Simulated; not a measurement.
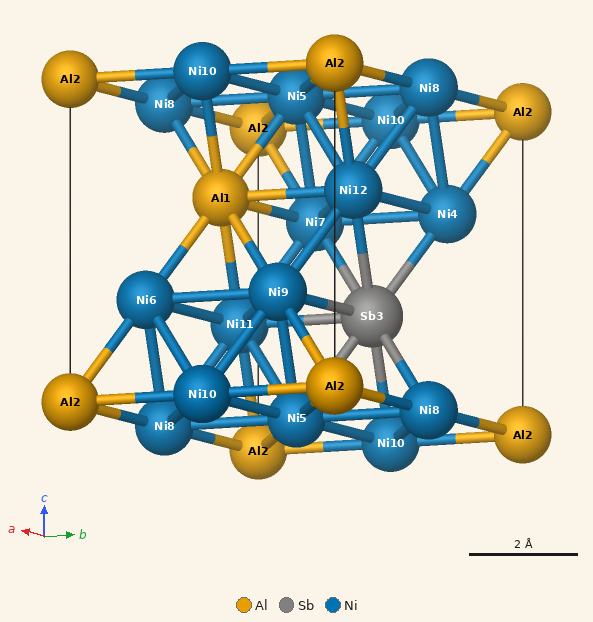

Figure 1. The input geometry of the first run (ball-and-stick view of the cell of the calculation, set on other vectors, seen at an oblique angle; atoms are numbered from 1 in the order of the input). An atom can appear more than once, as a periodic image. Near neighbours in the periodic cell (some may lie outside the picture): Al has 12 Ni at 2.53 Å; Sb has 12 Ni at 2.53 Å; Ni has 3 Al at 2.53 Å, 8 Ni at 2.53 Å and 1 Sb at 2.53 Å; Ni has 2 Al at 2.53 Å, 8 Ni at 2.53 Å and 2 Sb at 2.53 Å.

**From Al2Ni9Sb to AlNi3**

System: Al2Ni9Sb (12 atoms in the cell).
Method of the first run: DFT PBEsol, scalar-relativistic, plane waves, PAW, spin-polarised.
System of the second run: AlNi3 (12 atoms in the cell).

On the first run: The structure derives from a Materials Project entry. On the second run: The structure derives from a Materials Project entry. It belongs to a series of runs on one base structure; here: 0 of 3 Al sites taken by Sb, cell and atoms relaxed. Text and figures count atoms from 1; the logs count them from 0 in places.

### Input file, the first run
```yaml
crystal:
  lattice:
    - [0.0, -3.5723835213, 3.5723835213]
    - [-3.5723835213, 3.5723835213, 0.0]
    - [-3.5723835213, -3.5723835213, -3.5723835213]
  atoms:
    - { symbol: Al, position: [0.3333333333, 0.6666666667, 0.3333333333] }
    - { symbol: Al, position: [0.0, 0.0, 1.0] }
    - { symbol: Sb, position: [0.6666666667, 0.3333333333, 0.6666666667] }
    - { symbol: Ni, position: [0.8333333333, 0.6666666667, 0.3333333333], spin: 0.187 }
    - { symbol: Ni, position: [0.5, 1.0, 0.0], spin: 0.187 }
    - { symbol: Ni, position: [0.1666666667, 0.3333333333, 0.6666666667], spin: 0.187 }
    - { symbol: Ni, position: [0.8333333333, 0.1666666667, 0.3333333333], spin: 0.187 }
    - { symbol: Ni, position: [0.5, 0.5, 0.0], spin: 0.187 }
    - { symbol: Ni, position: [0.1666666667, 0.8333333333, 0.6666666667], spin: 0.187 }
    - { symbol: Ni, position: [0.0, 0.5, 0.0], spin: 0.187 }
    - { symbol: Ni, position: [0.6666666667, 0.8333333333, 0.6666666667], spin: 0.187 }
    - { symbol: Ni, position: [0.3333333333, 0.1666666667, 0.3333333333], spin: 0.187 }
basis:
  ecutwfc: 420
kpoints:
  mp_grid: { grid: [12, 12, 6] }
hamiltonian:
  xc: pbesol
scf:
  occupations: { method: gaussian, width: 0.1 }
output:
  forces: true
  stress: true
  eigenvalues: true
  populations: true
magnetization:
  spin_polarized: true
relax:
  adjacent_minimum: "off"
  f_tol: 0.015
  max_steps: 60
  cell: { stress_tol: 0.15 }
```

Command:
```bash
dft run input.yaml --threads 2 --pin off --max-ram 5120MiB --backend cpu --events-out ev --progress --plain --runs-dir out
```

Hardware: 2 threads of AMD EPYC (Zen 5), 64 GiB of memory available, shared host.

### Output, shortened to warnings, some set-up lines, iterations and results (the first run)
```
Basis set: ecut = 420 eV, 2679 PW (Γ), exchange–correlation on 72×72×90 points (8 copies of the dense FFT grid, shifted against one another)
Symmetry: 12 space group operations
k-points: 100 of 864
Initial density: superposition of atomic densities (chi_scale 0.1, normalization cell)
[...]
SCF iter   1: F=—  HF=-59695.745435 eV  |F-HF|=—  |Δ(HF+E_count)|=         —  Δρ=4.29e-2 (↑3.85e-2 ↓4.29e-2)  dr2=6.24e0  dr2_m=2.55e-2  M=1.325 μB ∫|m|=1.633 μB  β_m=0.30  …
SCF iter   2: F=—  HF=-59695.758618 eV  |F-HF|=—  |Δ(HF+E_count)|=   1.32e-2  Δρ=2.09e-2 (↑1.85e-2 ↓2.09e-2)  dr2=2.45e0  dr2_m=1.44e-2  M=1.263 μB ∫|m|=1.615 μB  β_m=0.30  …
SCF iter   3: F=—  HF=-59699.346355 eV  |F-HF|=—  |Δ(HF+E_count)|=    3.59e0  Δρ=1.83e-2 (↑1.65e-2 ↓1.83e-2)  dr2=2.16e0  dr2_m=8.68e-3  M=1.229 μB ∫|m|=1.596 μB  β_m=0.19  …
SCF iter   4: F=—  HF=-59701.874834 eV  |F-HF|=—  |Δ(HF+E_count)|=    2.53e0  Δρ=1.47e-2 (↑1.28e-2 ↓1.47e-2)  dr2=1.55e0  dr2_m=5.79e-3  M=1.195 μB ∫|m|=1.560 μB  β_m=0.31  …
SCF iter   5: F=—  HF=-59705.561545 eV  |F-HF|=—  |Δ(HF+E_count)|=    3.69e0  Δρ=6.94e-3 (↑6.94e-3 ↓6.64e-3)  dr2=4.03e-1  dr2_m=2.33e-3  M=1.087 μB ∫|m|=1.438 μB  β_m=0.56  …
[... 66 lines ...]
SCF iter   4: F=—  HF=-59706.292052 eV  |F-HF|=—  |Δ(HF+E_count)|=   2.18e-9  Δρ=4.46e-7 (↑4.30e-7 ↓4.46e-7)  dr2=3.84e-11  dr2_m=2.36e-10  M=-0.001 μB ∫|m|=0.001 μB  …
SCF iter   5: F=—  HF=-59706.292052 eV  |F-HF|=—  |Δ(HF+E_count)|=  1.46e-11  Δρ=4.70e-7 (↑4.54e-7 ↓4.70e-7)  dr2=1.21e-11  dr2_m=2.67e-10  M=-0.001 μB ∫|m|=0.001 μB  …
SCF iter   6: F=-59706.292052 eV  HF=-59706.292052 eV  |F-HF|=3.78e-10  |Δ(HF+E_count)|=  2.18e-11  Δρ=3.67e-7 (↑3.67e-7 ↓2.87e-7)  dr2=3.74e-10  dr2_m=1.72e-11  M=-0.001 μB …
SCF 6 converged in 6 iterations: F = -59706.292052 eV  dr2 = 3.74e-10
relax step   6: F+E_penalty+E_count = -59706.29205198 eV  Δ(F+E_penalty+E_count) = -3.620e-5 eV  max|allowed force component| = 9.208e-3 eV/Å  Δτ_max = 0.0000 Å  P = +0.000 …
basis re-selected at this cell: Δ(F+E_penalty+E_count) = -3.620e-5 eV, ΔP = -0.001 GPa vs the last step (what re-selecting the basis moved, of the pressure what is left beyond the Pulay correction that the steps carried, after the strain that the cell walked since its last selection, with what the …
SCF converged after 6 iterations
Magnetization: -0.0009 μB (91.4996 up, 91.5004 down)
Absolute magnetization: 0.0011 μB (∫|ρ↑−ρ↓|, with the PAW one-centre terms)
Spin contamination: 0.0000 ħ² per cell (⟨S²⟩ above its minimum at these occupations)
Per-site moments (μB) at R_I (Å): [(7.923527878968122e-6, 1.0229983350226082), (7.923527878781426e-6, 1.0229983350226077), (5.498148901457944e-6, 1.0426138111591539), (-0.00012734011227038286, 1.021850423534745), (-0.00012734011227097925, 1.0218504235347454), (-6.646349089829611e-5, …
Free energy (F): -59706.292052 eV
Harris-Foulkes:  -59706.292052 eV  (|F-HF|=3.78e-10)
Internal energy: -59706.234391 eV  (E = F + TS)
E sigma→0 (E₀):  -59706.263222 eV
Entropy (-TS):   -0.057661 eV (-4.805 meV/atom)
Fermi energy:    17.163148 eV
--- Per-component energies (eV) ---
  E_band       = -2670.147929
  E_kinetic    = 2828.421618
  E_local      = -35800.381992  (includes V_loc(G=0)·N_el)
  E_nonlocal   = 6128.439416
  E_hartree    = 15285.715813
  E_xc         = -986.476159
  E_vxc        = -1152.087251  (∫ρ·V_xc dr)
  E_paw        = -19781.843881  (= ΣΔE_a)
  E_vpaw       = -5245.976082  (= ΣTr[D̂ρ^β])
  E_aug_tail   = 0.004235  (compensation charges beyond the density's cutoff)
  E_ewald      = -27382.259175
  E_core_change = 2.145735  (= ΣΔE_core)
  E_smearing   = -0.057661  (= −TS)
  E_closure    = -0.000000  (closes the sum)
  Σ components = -59706.292052   (vs F -59706.292052, Δ=0.00e0)
--- Forces (eV/Å), atoms counted from 1 ---
  atom   1  Al    -0.00920794    -0.00920794    -0.00920794
  atom   2  Al     0.00920794     0.00920794     0.00920794
  atom   3  Sb    -0.00000000     0.00000000     0.00000000
  atom   4  Ni    -0.00019680     0.00009526     0.00009526
[...]
```

For the second run the input was changed thus:
```diff
-    - [0.0, -3.5723835213, 3.5723835213]
-    - [-3.5723835213, 3.5723835213, 0.0]
-    - [-3.5723835213, -3.5723835213, -3.5723835213]
+    - [0.0, -3.5190923309, 3.5190923309]
+    - [-3.5190923309, 3.5190923309, 0.0]
+    - [-3.5190923309, -3.5190923309, -3.5190923309]
-    - { symbol: Sb, position: [0.6666666667, 0.3333333333, 0.6666666667] }
-    - { symbol: Ni, position: [0.8333333333, 0.6666666667, 0.3333333333], spin: 0.187 }
-    - { symbol: Ni, position: [0.5, 1.0, 0.0], spin: 0.187 }
-    - { symbol: Ni, position: [0.1666666667, 0.3333333333, 0.6666666667], spin: 0.187 }
-    - { symbol: Ni, position: [0.8333333333, 0.1666666667, 0.3333333333], spin: 0.187 }
-    - { symbol: Ni, position: [0.5, 0.5, 0.0], spin: 0.187 }
-    - { symbol: Ni, position: [0.1666666667, 0.8333333333, 0.6666666667], spin: 0.187 }
-    - { symbol: Ni, position: [0.0, 0.5, 0.0], spin: 0.187 }
-    - { symbol: Ni, position: [0.6666666667, 0.8333333333, 0.6666666667], spin: 0.187 }
-    - { symbol: Ni, position: [0.3333333333, 0.1666666667, 0.3333333333], spin: 0.187 }
+    - { symbol: Al, position: [0.6666666667, 0.3333333333, 0.6666666667] }
+    - { symbol: Ni, position: [0.8333333333, 0.6666666667, 0.3333333333], spin: 0.28 }
+    - { symbol: Ni, position: [0.5, 1.0, 0.0], spin: 0.28 }
+    - { symbol: Ni, position: [0.1666666667, 0.3333333333, 0.6666666667], spin: 0.28 }
+    - { symbol: Ni, position: [0.8333333333, 0.1666666667, 0.3333333333], spin: 0.28 }
+    - { symbol: Ni, position: [0.5, 0.5, 0.0], spin: 0.28 }
+    - { symbol: Ni, position: [0.1666666667, 0.8333333333, 0.6666666667], spin: 0.28 }
+    - { symbol: Ni, position: [0.0, 0.5, 0.0], spin: 0.28 }
+    - { symbol: Ni, position: [0.6666666667, 0.8333333333, 0.6666666667], spin: 0.28 }
+    - { symbol: Ni, position: [0.3333333333, 0.1666666667, 0.3333333333], spin: 0.28 }
```

Predict how the results change.

The total energies belong to different systems, so their difference says nothing on which is more stable or more accurate. The net moment of the cell goes from 0.00 to 2.08 μB. The volume per atom goes from 11.41 to 10.90 Å³. The SCF takes 17 iterations over all geometry steps against 64. On the same kind of shared host the second run took about 0.3 times as long.

### Output, shortened to warnings, some set-up lines, iterations and results (the second run)
```
Basis set: ecut = 420 eV, 2559 PW (Γ), exchange–correlation on 72×72×90 points (8 copies of the dense FFT grid, shifted against one another)
Symmetry: 36 space group operations
k-points: 100 of 864
Initial density: superposition of atomic densities (chi_scale 0.1, normalization cell)
[...]
SCF iter   1: F=—  HF=-53816.232681 eV  |F-HF|=—  |Δ(HF+E_count)|=         —  Δρ=5.97e-2 (↑5.10e-2 ↓5.97e-2)  dr2=8.75e0  dr2_m=4.94e-2  M=2.097 μB ∫|m|=2.521 μB  β_m=0.30  …
SCF iter   2: F=—  HF=-53813.443657 eV  |F-HF|=—  |Δ(HF+E_count)|=    2.79e0  Δρ=2.09e-2 (↑2.09e-2 ↓1.95e-2)  dr2=1.08e0  dr2_m=5.59e-2  M=2.358 μB ∫|m|=2.686 μB  β_m=0.29  …
SCF iter   3: F=—  HF=-53816.656053 eV  |F-HF|=—  |Δ(HF+E_count)|=    3.21e0  Δρ=1.86e-2 (↑1.86e-2 ↓1.57e-2)  dr2=1.07e0  dr2_m=4.05e-2  M=2.368 μB ∫|m|=2.729 μB  β_m=0.56  …
SCF iter   4: F=—  HF=-53822.651339 eV  |F-HF|=—  |Δ(HF+E_count)|=    6.00e0  Δρ=2.18e-2 (↑2.18e-2 ↓2.06e-2)  dr2=2.06e0  dr2_m=3.01e-3  M=2.260 μB ∫|m|=2.724 μB  β_m=0.62  …
SCF iter   5: F=—  HF=-53823.643702 eV  |F-HF|=—  |Δ(HF+E_count)|=   9.92e-1  Δρ=4.38e-3 (↑3.51e-3 ↓4.38e-3)  dr2=1.18e-1  dr2_m=1.24e-3  M=2.124 μB ∫|m|=2.598 μB  β_m=0.87  …
[... 11 lines ...]
SCF iter   2: F=—  HF=-53823.759033 eV  |F-HF|=—  |Δ(HF+E_count)|=   6.32e-7  Δρ=9.56e-7 (↑9.56e-7 ↓8.24e-7)  dr2=1.59e-9  dr2_m=9.10e-12  M=2.077 μB ∫|m|=2.559 μB  β_m=0.38  …
SCF iter   3: F=—  HF=-53823.759033 eV  |F-HF|=—  |Δ(HF+E_count)|=   1.15e-9  Δρ=4.51e-7 (↑2.76e-7 ↓4.51e-7)  dr2=6.59e-10  dr2_m=1.73e-11  M=2.077 μB ∫|m|=2.559 μB  β_m=0.49 …
SCF iter   4: F=-53823.759033 eV  HF=-53823.759033 eV  |F-HF|=6.33e-10  |Δ(HF+E_count)|=  2.69e-10  Δρ=5.50e-7 (↑2.95e-7 ↓5.50e-7)  dr2=7.37e-10  dr2_m=2.25e-11  M=2.077 μB …
SCF 2 converged in 4 iterations: F = -53823.759033 eV  dr2 = 7.37e-10
relax step   2: F+E_penalty+E_count = -53823.75903337 eV  Δ(F+E_penalty+E_count) = -1.645e-8 eV  max|allowed force component| = 2.107e-27 eV/Å  Δτ_max = 0.0000 Å  P = +0.010 …
basis re-selected at this cell: Δ(F+E_penalty+E_count) = -1.645e-8 eV, ΔP = -0.000 GPa vs the last step (what re-selecting the basis moved, of the pressure what is left beyond the Pulay correction that the steps carried, after the strain that the cell walked since its last selection, with what the …
SCF converged after 4 iterations
Magnetization: 2.0774 μB (86.5387 up, 84.4613 down)
Absolute magnetization: 2.5602 μB (∫|ρ↑−ρ↓|, with the PAW one-centre terms)
Spin contamination: 0.0250 ħ² per cell (⟨S²⟩ above its minimum at these occupations)
Per-site moments (μB) at R_I (Å): [(-0.015145557867290134, 1.0264542959553973), (-0.015145557867290051, 1.0264542959553973), (-0.01514555786729001, 1.0264542959553973), (0.25465900084146736, 1.0264542959553973), (0.25465900084146753, 1.0264542959553973), (0.2546590008414674, 1.0264542959553973), …
Free energy (F): -53823.759033 eV
Harris-Foulkes:  -53823.759033 eV  (|F-HF|=6.33e-10)
Internal energy: -53823.706925 eV  (E = F + TS)
E sigma→0 (E₀):  -53823.732979 eV
Entropy (-TS):   -0.052109 eV (-4.342 meV/atom)
Fermi energy:    16.375323 eV
--- Per-component energies (eV) ---
  E_band       = -2706.251937
  E_kinetic    = 2640.630071
  E_local      = -35549.887119  (includes V_loc(G=0)·N_el)
  E_nonlocal   = 5758.714843
  E_hartree    = 15129.777437
  E_xc         = -889.141246
  E_vxc        = -1085.344194  (∫ρ·V_xc dr)
  E_paw        = -15722.765518  (= ΣΔE_a)
  E_vpaw       = -4729.918594  (= ΣTr[D̂ρ^β])
  E_aug_tail   = 0.004756  (compensation charges beyond the density's cutoff)
  E_ewald      = -25192.873165
  E_core_change = 1.833017  (= ΣΔE_core)
  E_smearing   = -0.052109  (= −TS)
  E_closure    = 0.000000  (closes the sum)
  Σ components = -53823.759033   (vs F -53823.759033, Δ=0.00e0)
--- Forces (eV/Å), atoms counted from 1 ---
  atom   1  Al    -0.00000000    -0.00000000     0.00000000
  atom   2  Al    -0.00000000     0.00000000     0.00000000
  atom   3  Al     0.00000000     0.00000000    -0.00000000
  atom   4  Ni     0.00000000    -0.00000000    -0.00000000
[...]
```

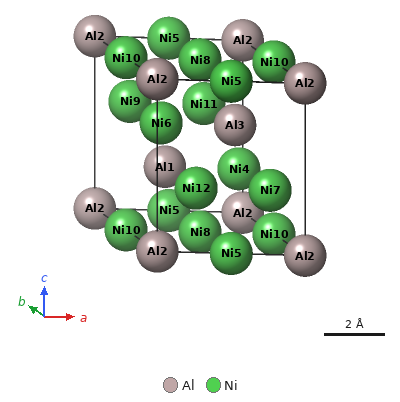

Figure 2. The input structure of the second run (spheres-only view of the cell of the calculation, seen slightly off an axis; atoms are numbered from 1 in the order of the input). An atom can appear more than once, as a periodic image.

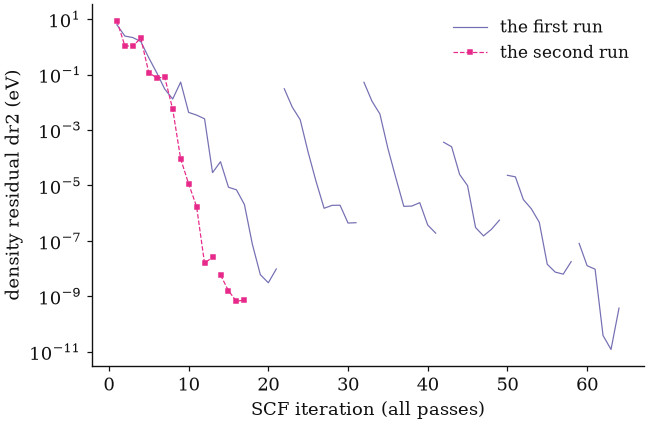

Figure 3. Convergence of the two runs: density residual dr2 against the SCF iteration. A break in a curve parts two SCF passes. The first run takes 64 iterations in all, and the second run takes 17.

### The two runs side by side

| quantity | the first run | the second run |
| --- | --- | --- |
| outcome | converged | converged |
| free energy per atom (eV) | −4975.5243 | −4485.3133 |
| energy per atom, smearing taken to zero (eV) | −4975.5219 | −4485.3111 |
| gap on the mesh (eV) | 0.00 | 0.00 |
| net moment of the cell (μB) | 0.00 | 2.08 |
| absolute moment of the cell (μB) | 0.00 | 2.56 |
| pressure (GPa) | 0.00 | 0.01 |
| volume per atom (Å³) | 11.41 | 10.90 |
| largest force (eV/Å) | 0.016 | 0.000 |
| SCF iterations | 64 | 17 |
| irreducible k-points | 100 | 100 |
| wall time (shared host) | 4.9 min | 89 s |

For the first run: Warnings: starting moments were lost or changed.
